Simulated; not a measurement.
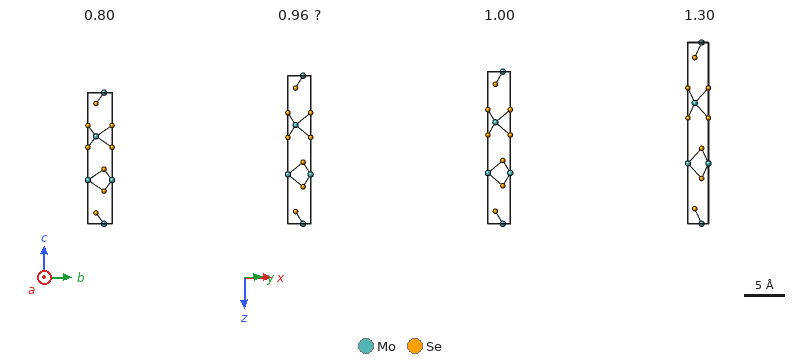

A scan of solid MoSe2 (R3m): the ratio of the cell's length along z to its lengths across, counted as 1 for the reference, is changed at fixed volume (a c/a path), with the atoms kept at their fractional coordinates. x, y and z are the Cartesian axes of the input. A ball-and-stick model of the conventional cell (3 times the calculation's cell), seen along the a axis. Lengths and directions refer to the drawn axes.

All numbers below come from DFT PBE+D3(BJ), scalar-relativistic, plane waves, PAW. (plane-wave cutoff 420 eV; k-point mesh 12 × 12 × 12; occupations gaussian; smearing width 0.05 eV; no spin polarisation). Energies (free energies at the smearing named) are counted from the cell as listed in its source, which wasn't relaxed.

```json
{"axial ratio over its reference value": "0.80", "ΔE (meV/atom)": "332"}
{"axial ratio over its reference value": "0.85", "ΔE (meV/atom)": "204"}
{"axial ratio over its reference value": "0.92", "ΔE (meV/atom)": "75"}
{"axial ratio over its reference value": "0.96", "ΔE (meV/atom)": "?"}
{"axial ratio over its reference value": "1.00", "ΔE (meV/atom)": "0"}
{"axial ratio over its reference value": "1.05", "ΔE (meV/atom)": "−7"}
{"axial ratio over its reference value": "1.10", "ΔE (meV/atom)": "13"}
{"axial ratio over its reference value": "1.20", "ΔE (meV/atom)": "125"}
{"axial ratio over its reference value": "1.30", "ΔE (meV/atom)": "318"}
```

### Fill in the missing row.

A straight line between the two neighbours gives 38 meV/atom. A cubic through the four nearest rows (0.85, 0.92, 1.00, 1.05) gives, with Lagrange weights, (−0.0686)(204) + (0.5440)(75) + (0.6600)(0) + (−0.1354)(−7) = 28 meV/atom. The calculation gives 27 meV/atom, so the cubic is 1 meV/atom too high and the straight line 11 meV/atom too high, as the curve bends upwards here.

The whole profile:

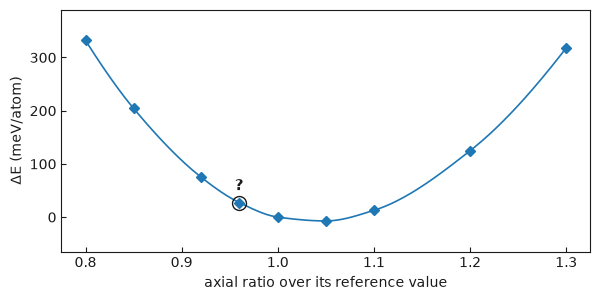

Time and hardware: 9 of the runs behind this (PBE+D3(BJ) single point; inputs of 3 atoms) took 3.6 to 6.3 s of wall time each (median 3.9 s), on 4 threads of Intel Xeon 6975P-C (Granite Rapids). Launch command: `dft run input.yaml --threads 4 --pin off --max-ram 9216MiB --backend cpu --events-out ev --progress --plain --runs-dir out`. The hosts were shared, so the times are rough. The program was a development build.
